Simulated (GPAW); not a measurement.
# AlNi3 (Fm-3m) in GPAW: settings compared, part 2 of 2

GPAW 26.7.0. The steps go on from the part before.

### 3 Band structure, PBEsol+U, collinear spin, ferromagnetic start

run.py

```python
from ase import Atoms
from ase.dft.bandgap import bandgap
from ase.io import write
from ase.units import GPa
from gpaw import GPAW, PW, setup_paths

setup_paths.insert(0, '.')

atoms = Atoms(['Ni', 'Ni', 'Ni', 'Al'],
              cell=[[0.0, 2.8018887551, 2.8018887551],
                    [2.8018887551, 0.0, 2.8018887551],
                    [2.8018887551, 2.8018887551, 0.0]],
              scaled_positions=[[0.75, 0.75, 0.75],
                                [0.0, 0.0, 0.0],
                                [0.25, 0.25, 0.25],
                                [0.5, 0.5, 0.5]],
              pbc=True)
atoms.set_initial_magnetic_moments([1.0, 1.0, 1.0, 0.0])

calc = GPAW(mode=PW(600),
            xc='PBEsol',
            kpts={'size': (7, 7, 7), 'gamma': True},
            occupations={'name': 'fermi-dirac', 'width': 0.05},
            setups={'Ni': ':d,1.0'},
            nbands=45,
            convergence={'density': 1e-05, 'energy': 1e-05},
            maxiter=150,
            txt='gpaw.txt')
atoms.calc = calc
energy = atoms.get_potential_energy()
forces = atoms.get_forces()
stress = atoms.get_stress()
calc.write('gs.gpw')
write('result.traj', atoms)
print(f'Energy: {energy:.6f} eV')
print('Forces (eV/A):')
print(forces.round(4))
print('Stress (GPa):', (stress / GPa).round(3))
print('Moments:', calc.get_magnetic_moments().round(3))
print('Fermi level:', round(calc.get_fermi_level(), 4), 'eV')
print(f'Gap: {bandgap(calc)[0]:.4f} eV, direct: {bandgap(calc, direct=True)[0]:.4f} eV')

path = atoms.cell.bandpath('GXWKGLUWLK,UX', npoints=60, eps=1e-4)
bs_calc = calc.fixed_density(kpts=path, symmetry='off', nbands=62,
                             convergence={'bands': 'CBM+6.0', 'eigenstates': 1e-6}, txt='bands.txt')
bs = bs_calc.band_structure()
bs.write('bs.json')
print(f'Gap on the path: {bandgap(bs_calc)[0]:.4f} eV')
```

Potentials or basis: PAW data sets generated in the run's folder for this functional, pw.

Launch:

```sh
$ gpaw-setup -f PBEsol Al Ni
$ OMP_NUM_THREADS=1 python run.py
```

It took 7.1 min on 1 thread of Arm Neoverse N1, shared host; peak memory 0.45 GiB.

Results (log left out):

| Property | Result |
| --- | --- |
| Free energy | -27.6369 eV |
| Pressure | 0.1 GPa |
| Band gap along the path | none (metal or under the smearing width) |
| Net moment | 0.00 μB per cell |

Levels at the corners of the path, in eV from the Fermi level:
Spin up:
| point | band 24 | band 25 | band 26 | band 27 | band 28 | band 29 |
| --- | --- | --- | --- | --- | --- | --- |
| Γ | -0.59 | -0.59 | 5.54 | 5.54 | 5.54 | 6.02 |
| X | -0.62 | -0.44 | -0.35 | -0.35 | -0.04 | 4.38 |
| W | -0.63 | -0.60 | -0.11 | -0.01 | -0.01 | 7.64 |
| K | -0.36 | -0.34 | -0.34 | 0.12 | 0.75 | 4.68 |
| Γ | -0.59 | -0.59 | 5.54 | 5.54 | 5.54 | 6.02 |
| L | -0.50 | -0.50 | -0.14 | 4.40 | 4.40 | 4.91 |
| U | -0.36 | -0.34 | -0.34 | 0.12 | 0.75 | 4.68 |
| W | -0.63 | -0.60 | -0.11 | -0.01 | -0.01 | 7.64 |
| L | -0.50 | -0.50 | -0.14 | 4.40 | 4.40 | 4.91 |
| K | -0.36 | -0.34 | -0.34 | 0.12 | 0.75 | 4.68 |
| U | -0.36 | -0.34 | -0.34 | 0.12 | 0.75 | 4.68 |
| X | -0.62 | -0.44 | -0.35 | -0.35 | -0.04 | 4.38 |
Spin down:
```tsv
point	band 24	band 25	band 26	band 27	band 28	band 29
Γ	-0.59	-0.59	5.54	5.54	5.54	6.02
X	-0.62	-0.44	-0.35	-0.35	-0.04	4.38
W	-0.63	-0.60	-0.11	-0.01	-0.01	7.64
K	-0.36	-0.34	-0.34	0.12	0.75	4.68
Γ	-0.59	-0.59	5.54	5.54	5.54	6.02
L	-0.50	-0.50	-0.14	4.40	4.40	4.91
U	-0.36	-0.34	-0.34	0.12	0.75	4.68
W	-0.63	-0.60	-0.11	-0.01	-0.01	7.64
L	-0.50	-0.50	-0.14	4.40	4.40	4.91
K	-0.36	-0.34	-0.34	0.12	0.75	4.68
U	-0.36	-0.34	-0.34	0.12	0.75	4.68
X	-0.62	-0.44	-0.35	-0.35	-0.04	4.38
```

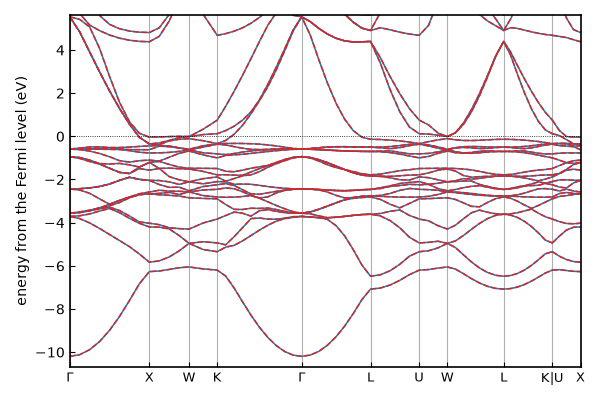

Bands along the path; spin up solid blue, spin down dashed red. Deeper bands lie below the picture.

Caveat: the stock nickel data set gives pressures a few GPa off other programs.

### 4 Band structure, PBEsol+U, collinear spin, ferromagnetic start

Edit run.py of step 3 so:

```diff
@@ -23,3 +23,3 @@
             occupations={'name': 'fermi-dirac', 'width': 0.05},
-            setups={'Ni': ':d,1.0'},
+            setups={'Ni': ':d,2.0'},
             nbands=45,
```

Launch:

```sh
$ gpaw-setup -f PBEsol Al Ni
$ OMP_NUM_THREADS=1 python run.py
```

Run time: 7.4 min. Hardware: 1 thread of Arm Neoverse N1, shared host; peak memory 0.45 GiB.

It converged, with:

| Item | Value |
| --- | --- |
| Free energy | -25.8526 eV |
| Pressure | -1.2 GPa |
| Band gap along the path | none (metal or under the smearing width) |
| Net moment | 0.00 μB per cell |

Levels at the corners of the path, in eV from the Fermi level:
Spin up:
| point | band 22 | band 23 | band 24 | band 25 | band 26 | band 27 | band 28 | band 29 | band 30 | band 31 |
| --- | --- | --- | --- | --- | --- | --- | --- | --- | --- | --- |
| Γ | -0.68 | -0.68 | -0.63 | -0.63 | 5.64 | 5.64 | 5.64 | 6.06 | 6.06 | 6.06 |
| X | -1.12 | -0.79 | -0.66 | -0.53 | -0.37 | -0.37 | -0.05 | 4.47 | 4.85 | 12.82 |
| W | -0.76 | -0.65 | -0.64 | -0.64 | -0.13 | -0.01 | -0.01 | 7.71 | 7.80 | 7.80 |
| K | -1.07 | -0.86 | -0.41 | -0.37 | -0.36 | 0.12 | 0.79 | 4.75 | 7.49 | 10.33 |
| Γ | -0.68 | -0.68 | -0.63 | -0.63 | 5.64 | 5.64 | 5.64 | 6.06 | 6.06 | 6.06 |
| L | -0.77 | -0.77 | -0.53 | -0.53 | -0.15 | 4.49 | 4.49 | 4.95 | 4.95 | 5.70 |
| U | -1.07 | -0.86 | -0.41 | -0.37 | -0.36 | 0.12 | 0.79 | 4.75 | 7.49 | 10.33 |
| W | -0.76 | -0.65 | -0.64 | -0.64 | -0.13 | -0.01 | -0.01 | 7.71 | 7.80 | 7.80 |
| L | -0.77 | -0.77 | -0.53 | -0.53 | -0.15 | 4.49 | 4.49 | 4.95 | 4.95 | 5.70 |
| K | -1.07 | -0.86 | -0.41 | -0.37 | -0.36 | 0.12 | 0.79 | 4.75 | 7.49 | 10.33 |
| U | -1.07 | -0.86 | -0.41 | -0.37 | -0.36 | 0.12 | 0.79 | 4.75 | 7.49 | 10.33 |
| X | -1.12 | -0.79 | -0.66 | -0.53 | -0.37 | -0.37 | -0.05 | 4.47 | 4.85 | 12.82 |
Spin down:
```csv
point,band 22,band 23,band 24,band 25,band 26,band 27,band 28,band 29,band 30,band 31
Γ,-0.68,-0.68,-0.63,-0.63,5.64,5.64,5.64,6.06,6.06,6.06
X,-1.12,-0.79,-0.66,-0.53,-0.37,-0.37,-0.05,4.47,4.85,12.82
W,-0.76,-0.65,-0.64,-0.64,-0.13,-0.01,-0.01,7.71,7.80,7.80
K,-1.07,-0.86,-0.41,-0.37,-0.36,0.12,0.79,4.75,7.49,10.33
Γ,-0.68,-0.68,-0.63,-0.63,5.64,5.64,5.64,6.06,6.06,6.06
L,-0.77,-0.77,-0.53,-0.53,-0.15,4.49,4.49,4.95,4.95,5.70
U,-1.07,-0.86,-0.41,-0.37,-0.36,0.12,0.79,4.75,7.49,10.33
W,-0.76,-0.65,-0.64,-0.64,-0.13,-0.01,-0.01,7.71,7.80,7.80
L,-0.77,-0.77,-0.53,-0.53,-0.15,4.49,4.49,4.95,4.95,5.70
K,-1.07,-0.86,-0.41,-0.37,-0.36,0.12,0.79,4.75,7.49,10.33
U,-1.07,-0.86,-0.41,-0.37,-0.36,0.12,0.79,4.75,7.49,10.33
X,-1.12,-0.79,-0.66,-0.53,-0.37,-0.37,-0.05,4.47,4.85,12.82
```

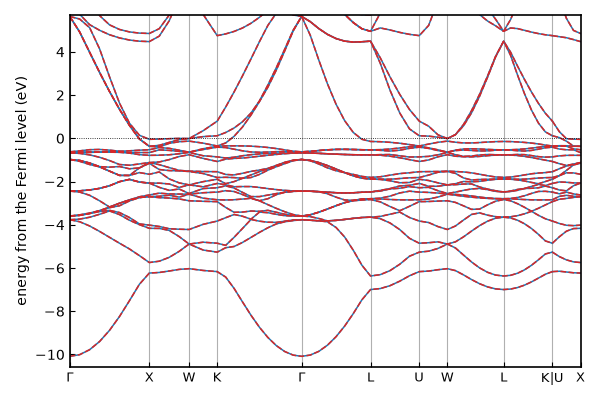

Bands along the path; spin up solid blue, spin down dashed red. Deeper bands lie below the picture.

Caveat: the stock nickel data set gives pressures a few GPa off other programs. The state reached can hang on the start; a lower one may exist.

### 5 Summary

| level | U | pressure (GPa) | moment (μB) |
| --- | --- | --- | --- |
| PBEsol | - | 1.4 | 0.00 |
| PBEsol+U | Ni d U = 1 eV | 0.1 | 0.00 |
| PBEsol+U | Ni d U = 2 eV | -1.2 | 0.00 |

Alike in all rows: task band structure; potentials or basis PAW data sets generated in the run's folder for this functional, pw; spin collinear, ferromagnetic start; cell as given; k mesh 7 × 7 × 7; cutoff (eV) 600; smearing fermi-dirac 0.05 eV.

The pressure there spans -1.2 GPa (PBEsol+U) to 1.4 GPa (PBEsol); a positive pressure means that this level wants a larger cell, a negative one a smaller.

Caveats: the stock nickel data set gives pressures a few GPa off other programs.

Total energies depend on the potentials used, so only differences within one code and one set of settings carry meaning.
